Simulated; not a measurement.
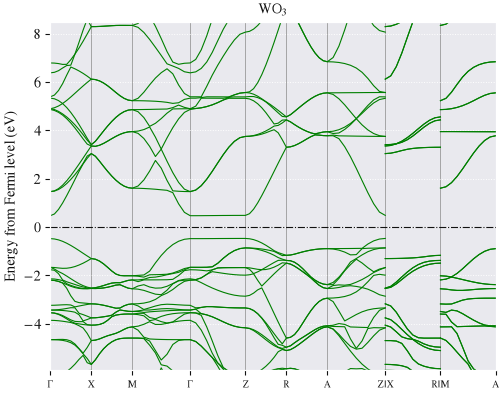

Write a caption that states what the plot shows.

Band structure of WO₃, space group P4/nmm (No. 129), 8 atoms in the cell (a = 5.303 Å, c = 3.935 Å (tetragonal axes)). Level of theory: r2SCAN, built-in PAW, no spin polarisation, no spin-orbit coupling, 4×4×5 k mesh, 500 eV cutoff. Energies are counted from the Fermi level.

The bands leave a gap. The gap along this path is 0.94 eV, from the valence-band top at Z to the conduction-band bottom at Γ; the smallest direct gap, at Γ, is only slightly larger at 0.95 eV. At Z the lowest conduction band lies only 0.01 eV higher. At Γ the top valence band lies only 0.01 eV lower. The top valence level at Z is a single band, not degenerate (spin aside). The top valence band spans 1.6 eV and the lowest conduction band 3.3 eV. The direct gaps are 4.47 eV at R, 0.95 eV at Γ and 4.34 eV at X.

The cell was measured hot, at 1200 K. Spin-orbit coupling is left out, which matters for W. The PAW data sets were made with another functional. LDA, GGA and most meta-GGA functionals understate gaps. The usual form of WO3 is monoclinic.

Time and hardware: a run of the r2SCAN band structure behind this (8 atoms in its input) needed 12 s of wall time on 4 threads of Arm Neoverse V2, with a peak memory of 0.74 GiB. The host was shared, so the time is rough. The program was a development build.
